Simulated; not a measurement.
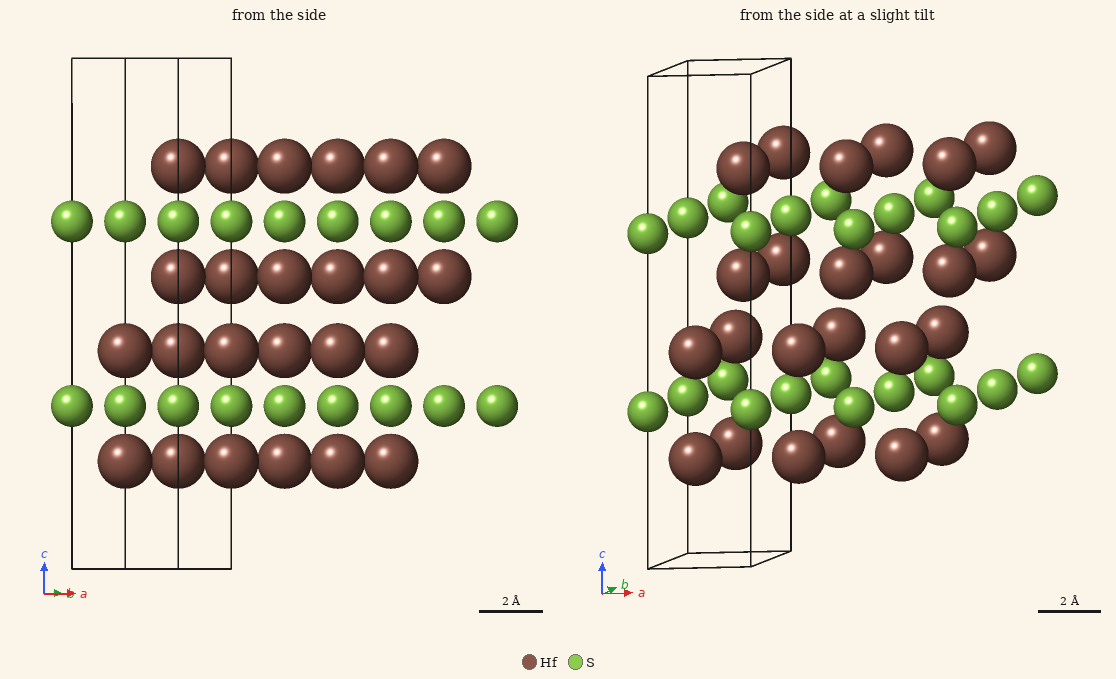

A spheres-only picture of a periodic slab, seen from the side and from the side at a slight tilt. The surface normal points up in side views; the box is the simulation cell. 3×2 cells are drawn in the plane, with atoms at the edges repeated.

The cell holds 4 Hf, 2 S.

Q: What is exposed at the top and at the bottom?

A: The top face ends in Hf, the bottom face in Hf. The two faces are alike.

Q: Read the thickness off the scale bar.

A: About 9 Å from the lowest to the highest atom, with about 7 Å of vacuum to the next image.

Q: Name the atomic layers in order from the top face down.

A: Six planes: Hf / S / Hf / Hf / S / Hf.

The structure comes from a structure listed in the Materials Project. The crystal was then opened or pressed together across a cut. A calculation with the program used it as input.

Cost: the r2SCAN single point behind this (6 atoms in its input) took 66 s on 2 threads of virtual AMD Turin (Zen 5), with a peak memory of 1.5 GiB. The host was shared, and the program was a development build.
